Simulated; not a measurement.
System: AlCo.

Input file:

```
crystal:
  lattice:
    - [2.81940321, 0.0, 0.0]
    - [0.0, 2.81940321, 0.0]
    - [0.0, 0.0, 2.81940321]
  atoms:
    - { symbol: Al, position: [0.0, 0.0, 0.0] }
    - { symbol: Co, position: [0.5, 0.5, 0.5] }
basis:
  ecutwfc: 420
kpoints:
  mp_grid: { grid: [14, 14, 14] }
hamiltonian:
  xc: pbesol
scf:
  occupations: { method: gaussian, width: 0.1 }
output:
  forces: true
  stress: true
  eigenvalues: true
  write_density: true
  write_potential: true
  elf: true
  volumetric_format: npy
relax:
  adjacent_minimum: "off"
  f_tol: 0.005
  max_steps: 80
  cell: { stress_tol: 0.05 }
```

Command:

```sh
dft run input.yaml --threads 2 --pin off --max-ram 5120MiB --backend cpu --events-out ev --progress --plain --runs-dir out
```

Below, planes, directions and counts refer to the conventional cell (a = 2.82 Å, b = 2.82 Å, c = 2.82 Å, α = 90.00°, β = 90.00°, γ = 90.00°).

The fields are those of the relaxed geometry.

Space group Pm-3m; a structure from a database of computed crystals, not necessarily the ambient phase; computed without spin polarisation.

Computed with DFT PBEsol, scalar-relativistic, plane waves, PAW.

Question: What will maps of the valence pseudo-density and electron localisation function show?

Answer: Al–Co (2.44 Å): the density is about 0.33 e/Å³ at the midpoint; the ELF is about 0.40 at the midpoint.

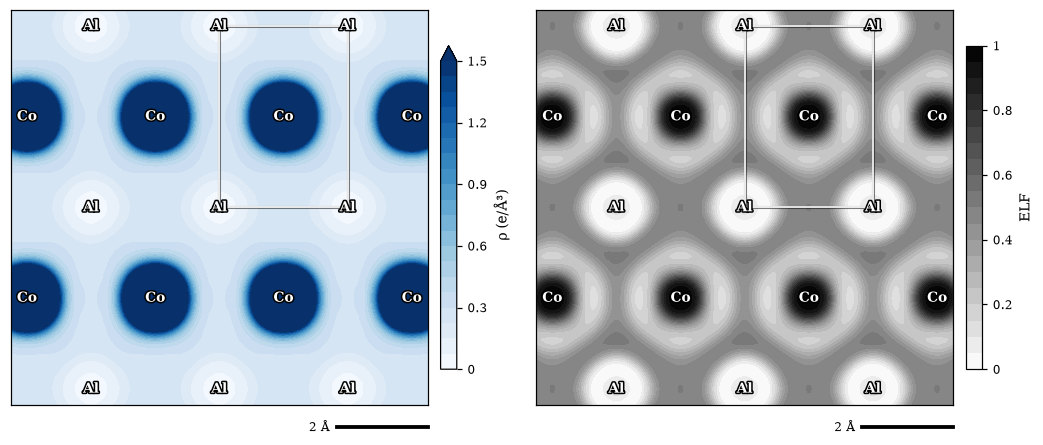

Computed valence pseudo-density and electron localisation function on the (101̄) plane of the conventional cell, in this order. 

The density is the valence pseudo-density of a PAW calculation; it isn't the true density close to the nuclei.
